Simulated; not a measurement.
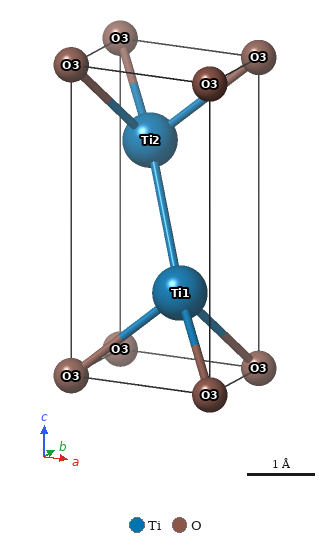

The structure as given in the input (ball-and-stick view of the cell of the calculation, seen slightly off an axis; atoms are numbered from 1 in the order of the input).

**Ti$_{2}$O: one change and its effect**

System: Ti$_{2}$O (P-3m1, 3 atoms in the cell).
Method of run 1: DFT PBE, scalar-relativistic, plane waves, PAW, no spin polarisation.

The structure derives from an entry of the Crystallography Open Database. Text and figures count atoms from 1; the logs count them from 0 in places.

**Input file, run 1**
```yaml
crystal:
  lattice:
    - [2.9193980238, 0.0, 0.0]
    - [-1.4596990119, 2.5282728524, 0.0]
    - [0.0, 0.0, 4.713]
  atoms:
    - { symbol: Ti, position: [0.6666666667, 0.3333333333, 0.27874] }
    - { symbol: Ti, position: [0.3333333333, 0.6666666667, 0.72126] }
    - { symbol: O, position: [0.0, 0.0, 0.0] }
basis:
  ecutwfc: 420
kpoints:
  mp_grid: { grid: [18, 18, 10] }
hamiltonian:
  xc: pbe
scf:
  occupations: { method: gaussian, width: 0.1 }
output:
  forces: true
  stress: true
  eigenvalues: true
relax:
  adjacent_minimum: "off"
  f_tol: 0.01
  max_steps: 60
  cell: { stress_tol: 0.05 }
```

Command:
```bash
dft run input.yaml --threads 1 --pin off --max-ram 2560MiB --backend cpu --events-out ev --progress --plain --runs-dir out
```

Hardware: 1 thread of Intel Xeon @ 2.50GHz (Skylake/Cascade Lake), 189 GiB of memory available, shared host.

**Output, shortened to warnings, some set-up lines, iterations and results (run 1)**
```
Basis set: ecut = 420 eV, 687 PW (Γ), exchange–correlation on 40×40×64 points (8 copies of the dense FFT grid, shifted against one another)
Symmetry: 12 space group operations
k-points: 330 of 3240
Initial density: superposition of atomic densities (neutral atoms: chi_scale 0, normalization atom), corrected by the library's trained network
[...]
SCF iter   1: F=—  HF=-5569.578736 eV  |F-HF|=—  |Δ(HF+E_count)|=         —  Δρ=7.63e-3  dr2=2.38e-2  ethr=1.77e-3  ⟨swp⟩=4.2  Hψ=23480  notcnv=0
SCF iter   2: F=—  HF=-5569.576442 eV  |F-HF|=—  |Δ(HF+E_count)|=   2.29e-3  Δρ=4.66e-3  dr2=1.25e-2  ethr=7.95e-5  ⟨swp⟩=1.0  Hψ=8910  notcnv=0
SCF iter   3: F=—  HF=-5569.574517 eV  |F-HF|=—  |Δ(HF+E_count)|=   1.92e-3  Δρ=2.41e-3  dr2=3.27e-3  ethr=4.15e-5  ⟨swp⟩=2.0  Hψ=9559  notcnv=0
SCF iter   4: F=—  HF=-5569.573750 eV  |F-HF|=—  |Δ(HF+E_count)|=   7.67e-4  Δρ=4.07e-4  dr2=8.86e-5  ethr=1.09e-5  ⟨swp⟩=2.0  Hψ=9284  notcnv=0
SCF iter   5: F=—  HF=-5569.573769 eV  |F-HF|=—  |Δ(HF+E_count)|=   1.87e-5  Δρ=1.02e-4  dr2=1.92e-6  ethr=2.95e-7  ⟨swp⟩=2.0  Hψ=9527  notcnv=0
[... 58 lines ...]
SCF iter   6: F=-5569.706762 eV  HF=-5569.706762 eV  |F-HF|=9.09e-13  |Δ(HF+E_count)|=    0.00e0  Δρ=8.99e-9  dr2=4.25e-14  ethr=1.00e-12  ⟨swp⟩=1.0  Hψ=6270  notcnv=0
SCF iter   7: F=-5569.706762 eV  HF=-5569.706762 eV  |F-HF|=2.73e-12  |Δ(HF+E_count)|=  9.09e-13  Δρ=1.78e-9  dr2=3.04e-15  ethr=1.00e-12  ⟨swp⟩=1.0  Hψ=6270  notcnv=0
SCF iter   8: F=-5569.706762 eV  HF=-5569.706762 eV  |F-HF|=0.00e0  |Δ(HF+E_count)|=    0.00e0  Δρ=1.19e-9  dr2=8.98e-16  ethr=1.00e-12  ⟨swp⟩=2.0  Hψ=15806  notcnv=0
SCF 8 converged in 8 iterations: F = -5569.706762 eV  dr2 = 8.98e-16
relax step   8: F+E_penalty+E_count = -5569.70676210 eV  Δ(F+E_penalty+E_count) = -9.868e-5 eV  max|allowed force component| = 5.239e-4 eV/Å  Δτ_max = 0.0000 Å  P = +0.007 …
basis re-selected at this cell: Δ(F+E_penalty+E_count) = -9.868e-5 eV, ΔP = +0.002 GPa vs the last step (what re-selecting the basis moved, of the pressure what is left beyond the Pulay correction that the steps carried, after the strain that the cell walked since its last selection, with what the …
SCF converged after 8 iterations
Free energy (F): -5569.706762 eV
Harris-Foulkes:  -5569.706762 eV  (|F-HF|=0.00e0)
Internal energy: -5569.701276 eV  (E = F + TS)
E sigma→0 (E₀):  -5569.704019 eV
Entropy (-TS):   -0.005486 eV (-1.829 meV/atom)
Fermi energy:    15.089322 eV
--- Per-component energies (eV) ---
  E_band       = -268.702643
  E_kinetic    = 722.451444
  E_local      = -1780.613357  (includes V_loc(G=0)·N_el)
  E_nonlocal   = 63.047929
  E_hartree    = 721.706702
  E_xc         = -270.344423
  E_vxc        = -340.359896  (∫ρ·V_xc dr)
  E_paw        = -2252.891062  (= ΣΔE_a)
  E_vpaw       = -376.644823  (= ΣTr[D̂ρ^β])
  E_aug_tail   = 0.002657  (compensation charges beyond the density's cutoff)
  E_ewald      = -2773.061166
  E_smearing   = -0.005486  (= −TS)
  E_closure    = 0.000000  (closes the sum)
  Σ components = -5569.706762   (vs F -5569.706762, Δ=0.00e0)
--- Forces (eV/Å), atoms counted from 1 ---
  atom   1  Ti    -0.00000000     0.00000000    -0.00052386
  atom   2  Ti     0.00000000    -0.00000000     0.00052386
  atom   3  O      0.00000000     0.00000000     0.00000000
  max |Σ_I F_I| component: 4.63e-18 eV/Å
--- Stress (GPa, compression-positive) ---
        0.004467       0.000000       0.000000
        0.000000       0.004467       0.000000
        0.000000       0.000000       0.011439
  P = ⅓ Tr σ = 0.0068 GPa (0.068 kbar)
--- Relaxed structure (6 steps of the walk, 6 accepted, 2 SCFs on fresh bases) ---
  F+E_penalty+E_count = -5569.70676210 eV   max|allowed force component| = 5.239e-4 eV/Å   (the final SCF, on the basis selected at the relaxed cell)
  cell:  # Å, volume = 36.9246 Å³
    - [2.9786486800400382, -2.2821531032458812e-33, 1.4948160009226434e-17]
    - [-1.4893243400200191, 2.5795854258636597, -7.474080004613218e-18]
    - [2.4131919508306517e-17, 1.5119321372928074e-33, 4.805587440706437]
  atoms:
    - { symbol: Ti, position: [0.6666666666666666, 0.3333333333333333, 0.2662204311507651] }
[...]
```

Run 2 used a changed input.

**The two runs side by side**

| quantity | run 1 | run 2 |
| --- | --- | --- |
| outcome | converged | converged |
| free energy per atom (eV) | −1856.5689 | −1857.0048 |
| energy per atom, smearing taken to zero (eV) | −1856.5680 | −1857.0039 |
| gap on the mesh (eV) | 0.00 | 0.00 |
| pressure (GPa) | 0.01 | 0.00 |
| volume per atom (Å³) | 12.31 | 11.96 |
| largest force (eV/Å) | 0.001 | 0.000 |
| SCF iterations | 52 | 52 |
| irreducible k-points | 330 | 330 |
| wall time (shared host) | 4.1 min | 4.1 min |

What was changed in the input?

The change (lines with − go, lines with + come):
```diff
+  dispersion: d3bjatm
```

The total energies belong to different models, so their difference says nothing on which is more stable or more accurate. The volume per atom goes from 12.31 to 11.96 Å³. The number of SCF iterations is the same.

**Output, shortened to warnings, some set-up lines, iterations and results (run 2)**
```
Basis set: ecut = 420 eV, 687 PW (Γ), exchange–correlation on 40×40×64 points (8 copies of the dense FFT grid, shifted against one another)
Symmetry: 12 space group operations
k-points: 330 of 3240
Initial density: superposition of atomic densities (neutral atoms: chi_scale 0, normalization atom), corrected by the library's trained network
[...]
SCF iter   1: F=—  HF=-5570.943596 eV  |F-HF|=—  |Δ(HF+E_count)|=         —  Δρ=7.63e-3  dr2=2.38e-2  ethr=1.77e-3  ⟨swp⟩=4.2  Hψ=23480  notcnv=0
SCF iter   2: F=—  HF=-5570.941301 eV  |F-HF|=—  |Δ(HF+E_count)|=   2.29e-3  Δρ=4.66e-3  dr2=1.25e-2  ethr=7.95e-5  ⟨swp⟩=1.0  Hψ=8910  notcnv=0
SCF iter   3: F=—  HF=-5570.939377 eV  |F-HF|=—  |Δ(HF+E_count)|=   1.92e-3  Δρ=2.41e-3  dr2=3.27e-3  ethr=4.15e-5  ⟨swp⟩=2.0  Hψ=9559  notcnv=0
SCF iter   4: F=—  HF=-5570.938610 eV  |F-HF|=—  |Δ(HF+E_count)|=   7.67e-4  Δρ=4.07e-4  dr2=8.86e-5  ethr=1.09e-5  ⟨swp⟩=2.0  Hψ=9284  notcnv=0
SCF iter   5: F=—  HF=-5570.938628 eV  |F-HF|=—  |Δ(HF+E_count)|=   1.87e-5  Δρ=1.02e-4  dr2=1.92e-6  ethr=2.95e-7  ⟨swp⟩=2.0  Hψ=9527  notcnv=0
[... 58 lines ...]
SCF iter   6: F=-5571.014363 eV  HF=-5571.014363 eV  |F-HF|=1.82e-12  |Δ(HF+E_count)|=  1.82e-12  Δρ=7.12e-9  dr2=1.30e-14  ethr=1.00e-12  ⟨swp⟩=1.0  Hψ=6270  notcnv=0
SCF iter   7: F=-5571.014363 eV  HF=-5571.014363 eV  |F-HF|=0.00e0  |Δ(HF+E_count)|=  9.09e-13  Δρ=1.71e-9  dr2=1.15e-15  ethr=1.00e-12  ⟨swp⟩=1.0  Hψ=6270  notcnv=0
SCF iter   8: F=-5571.014363 eV  HF=-5571.014363 eV  |F-HF|=1.82e-12  |Δ(HF+E_count)|=    0.00e0  Δρ=5.75e-10  dr2=2.36e-16  ethr=1.00e-12  ⟨swp⟩=2.0  Hψ=14616  notcnv=0
SCF 8 converged in 8 iterations: F = -5571.014363 eV  dr2 = 2.36e-16
relax step   8: F+E_penalty+E_count = -5571.01436324 eV  Δ(F+E_penalty+E_count) = -4.772e-5 eV  max|allowed force component| = 4.708e-4 eV/Å  Δτ_max = 0.0000 Å  P = +0.002 …
basis re-selected at this cell: Δ(F+E_penalty+E_count) = -4.772e-5 eV, ΔP = +0.001 GPa vs the last step (what re-selecting the basis moved, of the pressure what is left beyond the Pulay correction that the steps carried, after the strain that the cell walked since its last selection, with what the …
SCF converged after 8 iterations
Free energy (F): -5571.014363 eV
Harris-Foulkes:  -5571.014363 eV  (|F-HF|=1.82e-12)
Internal energy: -5571.009095 eV  (E = F + TS)
E sigma→0 (E₀):  -5571.011729 eV
Entropy (-TS):   -0.005269 eV (-1.756 meV/atom)
Fermi energy:    15.592096 eV
--- Per-component energies (eV) ---
  E_band       = -253.786938
  E_kinetic    = 724.729893
  E_local      = -1739.791596  (includes V_loc(G=0)·N_el)
  E_nonlocal   = 63.091001
  E_hartree    = 708.272665
  E_xc         = -271.018624
  E_vxc        = -341.281218  (∫ρ·V_xc dr)
  E_paw        = -2253.197182  (= ΣΔE_a)
  E_vpaw       = -377.082971  (= ΣTr[D̂ρ^β])
  E_aug_tail   = 0.002624  (compensation charges beyond the density's cutoff)
  E_ewald      = -2801.772433
  E_disp       = -1.325441  (pairwise vdW)
  E_smearing   = -0.005269  (= −TS)
  E_closure    = -0.000000  (closes the sum)
  Σ components = -5571.014363   (vs F -5571.014363, Δ=0.00e0)
--- Forces (eV/Å), atoms counted from 1 ---
  atom   1  Ti    -0.00000000     0.00000000    -0.00047080
  atom   2  Ti     0.00000000    -0.00000000     0.00047080
  atom   3  O     -0.00000000     0.00000000     0.00000000
  max |Σ_I F_I| component: 9.25e-18 eV/Å
--- Stress (GPa, compression-positive) ---
        0.003421       0.000000      -0.000000
        0.000000       0.003421       0.000000
       -0.000000       0.000000      -0.001828
  P = ⅓ Tr σ = 0.0017 GPa (0.017 kbar)
--- Relaxed structure (6 steps of the walk, 6 accepted, 2 SCFs on fresh bases) ---
  F+E_penalty+E_count = -5571.01436324 eV   max|allowed force component| = 4.708e-4 eV/Å   (the final SCF, on the basis selected at the relaxed cell)
  cell:  # Å, volume = 35.8739 Å³
    - [2.948220885814798, -3.670821736824743e-33, 7.880985331968748e-18]
    - [-1.474110442907399, 2.553234183083476, -3.9404926659843746e-18]
    - [1.2722857098119602e-17, 2.9195930927033523e-33, 4.765713304381423]
  atoms:
    - { symbol: Ti, position: [0.6666666666666667, 0.3333333333333334, 0.26721827689804006] }
[...]
```
